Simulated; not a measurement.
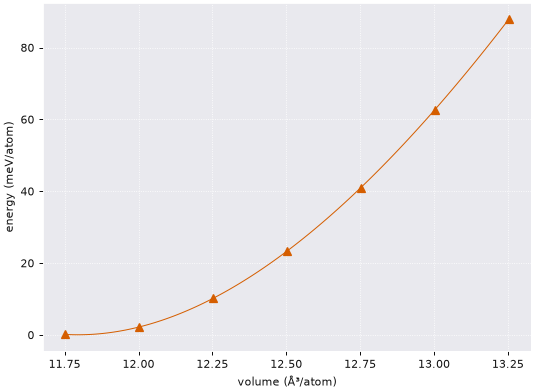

Plotted: energy against volume for Cu₃Pd, space group P4/mmm (No. 123).

Structure:
```
CELL_PARAMETERS angstrom
3.69700 0.00000 0.00000
0.00000 3.69700 0.00000
0.00000 0.00000 3.65900
ATOMIC_POSITIONS crystal
Pd 0.00000 0.00000 0.00000
Cu 0.50000 0.50000 0.00000
Cu 0.50000 0.00000 0.50000
Cu 0.00000 0.50000 0.50000
```

Calculation: plane-wave DFT, no spin polarisation; energies at scaled volumes of the given cell, shape and fractions fixed, counted from the fit's minimum, third-order Birch-Murnaghan fit. Level: LDA.

| setting | value |
| --- | --- |
| k mesh | 7×7×7 |
| occupations | Fermi–Dirac |
| smearing width | 0.05 eV |
| potentials | built-in PAW |
| wave cutoff | 420 eV |
| density cutoff | 1680 eV |

This calculation gives: equilibrium volume 11.79 Å³/atom and bulk modulus 198 GPa.

Now the level changes from LDA to r2SCAN. The second calculation uses wave cutoff 500.0 eV. What happens?

The equilibrium volume rises from 11.79 to 12.40 Å³/atom (+5.2 %) and the bulk modulus falls from 198 to 168 GPa (−15 %).

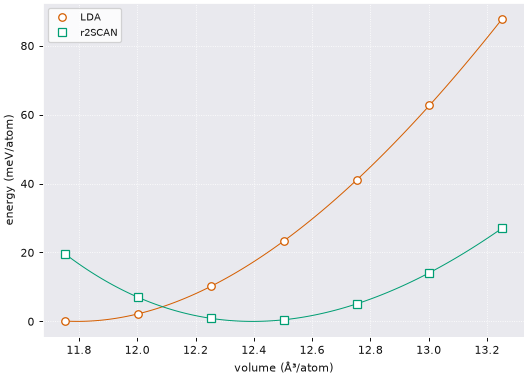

The two results together.

For LDA, limits of the calculation: the fit and the printed pressures may not fully agree, or the minimum may lie near the end of the range; the atomic fractions, and in a volume scan the shape, are frozen while scaling, which makes layered, chain and framework solids too stiff.

For r2SCAN, limits of the calculation: the atomic fractions, and in a volume scan the shape, are frozen while scaling, which makes layered, chain and framework solids too stiff.

V0 and the bulk modulus come from third-order Birch–Murnaghan fits.

Wall-clock times with 4 atoms in the input: LDA single point (7 runs), 3.1 to 4.5 s each; r2SCAN single point (7 runs), 8.3 to 11 s each; LDA equation of state, 24 s; r2SCAN equation of state, 69 s. They ran on 2 threads of Arm Neoverse V1. This isn't a like-for-like benchmark. The hosts were shared with other jobs. The program was a development build.
